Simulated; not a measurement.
# Energy of Ru along a shift of atoms along one path

System: Ru (P2₁/m, 2 atoms in the cell).
Method: DFT PBEsol, scalar-relativistic, plane waves, PAW, no spin polarisation.

The 7 runs differ only in the geometry, by a shift of atoms along one path in a fixed cell. The shift s is measured from run 4: Ru2 moves along the Cartesian direction (−0.71, −0.71, 0.00), and Ru1 with it in fixed proportion. The structure derives from an entry of the Crystallography Open Database.

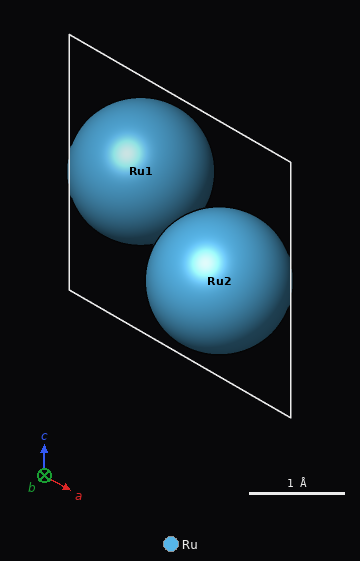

Figure 1. The structure of run 4 (spheres-only view of the cell of the calculation, set on other vectors, along the b axis; atoms are numbered from 1 in the order of the input).

**Input of run 4**
```yaml
crystal:
  lattice:
    - [2.6895239996, 0.0, 0.0]
    - [-1.3447619998, 2.3291961077, 0.0]
    - [0.0, 0.0, 4.2519209508]
  atoms:
    - { symbol: Ru, position: [0.3748036854, 0.6970250714, 0.25] }
    - { symbol: Ru, position: [0.6251963146, 0.3029749286, 0.75] }
basis:
  ecutwfc: 420
kpoints:
  mp_grid: { grid: [24, 24, 14] }
hamiltonian:
  xc: pbesol
scf:
  occupations: { method: gaussian, width: 0.15 }
output:
  forces: true
  stress: true
  eigenvalues: true
```

Command:
```bash
dft run input.yaml --threads 2 --pin off --max-ram 5120MiB --backend cpu --events-out ev --progress --plain --runs-dir out
```

Lattice vectors (Å) and fractional positions of run 4:
```
   2.689524    0.000000    0.000000
  -1.344762    2.329196    0.000000
   0.000000    0.000000    4.251921
Ru  0.374804  0.697025  0.250000
Ru  0.625196  0.302975  0.750000
```

Run 5 differs from it as follows:
```diff
-    - { symbol: Ru, position: [0.3748036854, 0.6970250714, 0.25] }
-    - { symbol: Ru, position: [0.6251963146, 0.3029749286, 0.75] }
+    - { symbol: Ru, position: [0.3955388614, 0.7122042738, 0.25] }
+    - { symbol: Ru, position: [0.6044611386, 0.2877957262, 0.75] }
```

**Results, with one run withheld**

| run | shift s of Ru2 (Å) | free energy per atom, from the lowest run given (meV) | pressure (GPa) | force along the path (eV/Å) |
| --- | --- | --- | --- | --- |
| 1 | −0.3000 | 249.16 | 8.35 | 4.810 |
| 2 | −0.2000 | 53.79 | 2.21 | 2.810 |
| 3 | −0.1500 | 0.00 | 0.62 | 1.463 |
| 4 | 0.0000 | 57.54 | 2.04 | −3.034 |
| 5 | 0.0500 | ? | ? | ? |
| 6 | 0.0750 | 210.76 | 5.69 | −4.981 |
| 7 | 0.1000 | 275.34 | 7.15 | −5.318 |

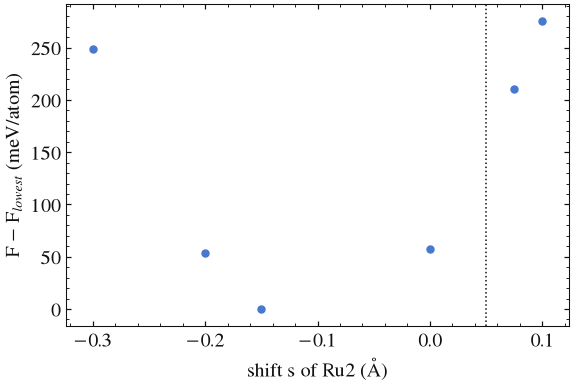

Figure 2. Free energy per atom of the runs given; the dotted line marks run 5.

What should run 5 give?

A cubic polynomial in the coordinate, fitted to the 6 runs given, misses them by at most 2.53 meV per atom. With x = s + 0.0792, it reads F = −11.104 + 309.21 x + 7024.8 x² + 1259.2 x³ (meV per atom). At run 5 it gives 148.82 meV per atom, and the run itself gives 151.63. The slope of the fit gives a force −dF/ds of −4.375 eV/Å along the path (summed over the atoms that move), and the printed forces give −4.450 eV/Å. The fit has its minimum at s = −0.1013 Å.

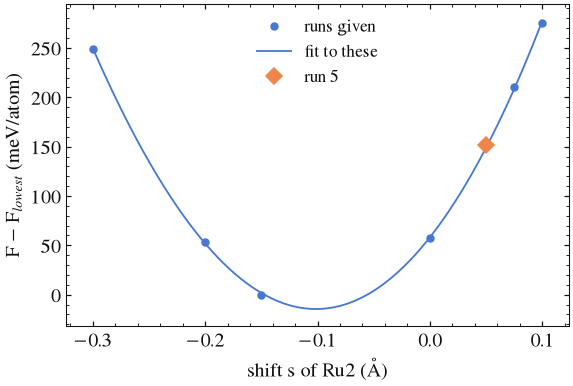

Figure 3. The fit and the withheld run.

**Output, shortened to warnings, some set-up lines, iterations and results (run 5)**
```
Basis set: ecut = 420 eV, 537 PW (Γ), exchange–correlation on 36×36×60 points (8 copies of the dense FFT grid, shifted against one another)
Symmetry: 4 space group operations
k-points: 2320 of 8064
Initial density: superposition of atomic densities (neutral atoms: chi_scale 0, normalization atom), corrected by the library's trained network
[...]
SCF iter   1: F=—  HF=-11632.680449 eV  |F-HF|=—  |Δ(HF+E_count)|=         —  Δρ=1.11e-2  dr2=2.03e-2  ethr=1.77e-3  ⟨swp⟩=5.0  Hψ=180430  notcnv=0
SCF iter   2: F=—  HF=-11632.676716 eV  |F-HF|=—  |Δ(HF+E_count)|=   3.73e-3  Δρ=5.65e-3  dr2=5.03e-3  ethr=6.34e-5  ⟨swp⟩=2.6  Hψ=83940  notcnv=0
SCF iter   3: F=—  HF=-11632.675608 eV  |F-HF|=—  |Δ(HF+E_count)|=   1.11e-3  Δρ=3.96e-4  dr2=1.17e-5  ethr=1.57e-5  ⟨swp⟩=2.1  Hψ=66679  notcnv=0
SCF iter   4: F=—  HF=-11632.675604 eV  |F-HF|=—  |Δ(HF+E_count)|=   4.17e-6  Δρ=1.06e-4  dr2=1.91e-6  ethr=3.66e-8  ⟨swp⟩=2.0  Hψ=83584  notcnv=0
SCF iter   5: F=-11632.675603 eV  HF=-11632.675603 eV  |F-HF|=3.36e-8  |Δ(HF+E_count)|=   5.72e-7  Δρ=2.16e-5  dr2=5.53e-8  ethr=5.97e-9  ⟨swp⟩=2.3  Hψ=77321  notcnv=0
SCF iter   6: F=-11632.675603 eV  HF=-11632.675603 eV  |F-HF|=8.53e-10  |Δ(HF+E_count)|=   1.77e-8  Δρ=4.79e-6  dr2=2.75e-9  ethr=1.73e-10  ⟨swp⟩=2.5  Hψ=177508  notcnv=0
SCF 1 converged in 6 iterations: F = -11632.675603 eV  dr2 = 2.75e-9
SCF converged after 6 iterations
Free energy (F): -11632.675603 eV
Harris-Foulkes:  -11632.675603 eV  (|F-HF|=8.53e-10)
Internal energy: -11632.655419 eV  (E = F + TS)
E sigma→0 (E₀):  -11632.665511 eV
Entropy (-TS):   -0.020184 eV (-10.092 meV/atom)
Fermi energy:    24.012208 eV
--- Per-component energies (eV) ---
  E_band       = -93.307568
  E_kinetic    = 1030.532849
  E_local      = -2484.280877  (includes V_loc(G=0)·N_el)
  E_nonlocal   = 690.076795
  E_hartree    = 796.962443
  E_xc         = -379.767105
  E_vxc        = -478.454024  (∫ρ·V_xc dr)
  E_paw        = -6799.097864  (= ΣΔE_a)
  E_vpaw       = -445.109251  (= ΣTr[D̂ρ^β])
  E_aug_tail   = -0.000402  (compensation charges beyond the density's cutoff)
  E_ewald      = -4487.587851
  E_core_change = 0.506592  (= ΣΔE_core)
  E_smearing   = -0.020184  (= −TS)
  E_closure    = 0.000000  (closes the sum)
  Σ components = -11632.675603   (vs F -11632.675603, Δ=0.00e0)
--- Forces (eV/Å), atoms counted from 1 ---
  atom   1  Ru    -1.66111208    -1.48536782     0.00000000
  atom   2  Ru     1.66111208     1.48536782     0.00000000
  max |Σ_I F_I| component: 2.22e-16 eV/Å
--- Stress (GPa, compression-positive) ---
       -2.599368      -4.552540       0.000000
       -4.552539       5.356344       0.000000
        0.000000       0.000000      10.179699
  P = ⅓ Tr σ = 4.3122 GPa (43.122 kbar)
```

Cost: 7 timed runs behind this (PBEsol single point; inputs of 2 atoms) took 56 to 80 s of wall time each (median 60 s), on 2 threads of AMD EPYC (Zen 3). The hosts were shared, and the program was a development build.
